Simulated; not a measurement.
The structure in question:

```xyz
2
Lattice="2.7908 0.0000 0.0000 0.0000 2.7908 0.0000 0.0000 0.0000 4.1492" Properties=species:S:1:pos:R:3 pbc="T T T"
Al    0.0000    0.0000    0.0000
Al    1.3954    1.3954    2.0746
```

**Before looking at a picture, describe the arrangement of atoms.**

The element is aluminium. The atoms follow space group I4/mmm (No. 139); the Bravais lattice is body-centred tetragonal. The cell holds two atoms. The neighbours of Al are twelve Al in a cuboctahedral arrangement at 2.79 to 2.86 Å. The bonds build a three-dimensional framework.

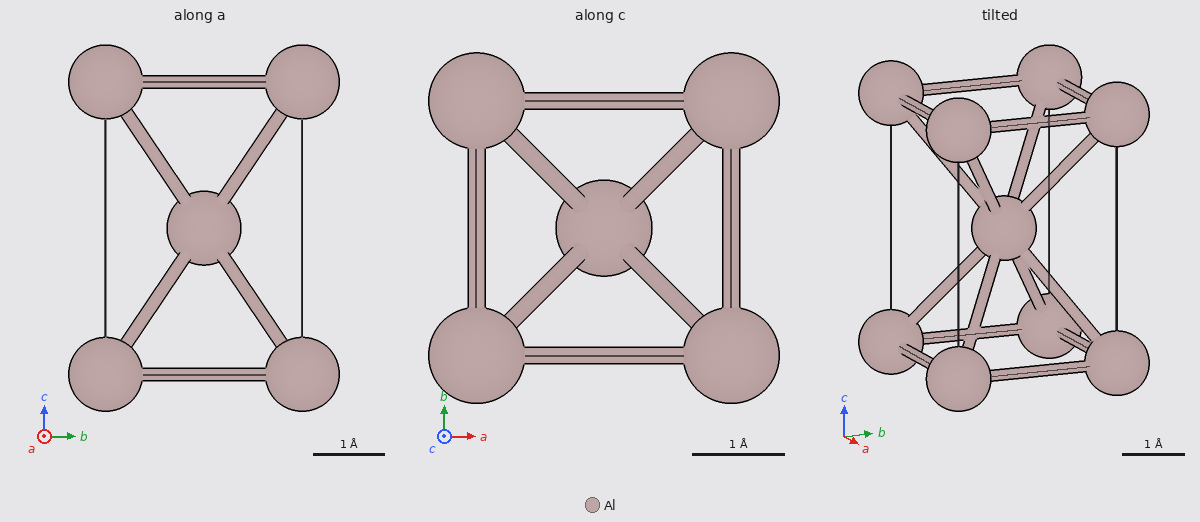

Drawn in the ball-and-stick manner and seen along the a axis, along the c axis and slightly off an axis. The conventional unit cell is outlined; an atom on or near a face, edge or corner is repeated at each equivalent position. Colours: aluminium light grey.

Its origin is a structure as deposited in the Crystallography Open Database. The cell was then strained or its atoms displaced on purpose. The program was used for an electronic-structure calculation on it.

Timing: the PBE single point behind this took 4.8 s on one thread of Arm Neoverse V1, with a peak memory of 0.34 GiB. The command was `dft run input.yaml --threads 1 --pin off --max-ram 2560MiB --backend cpu --events-out ev --progress --plain --runs-dir out`. The host was shared with other jobs. The program was a development build.
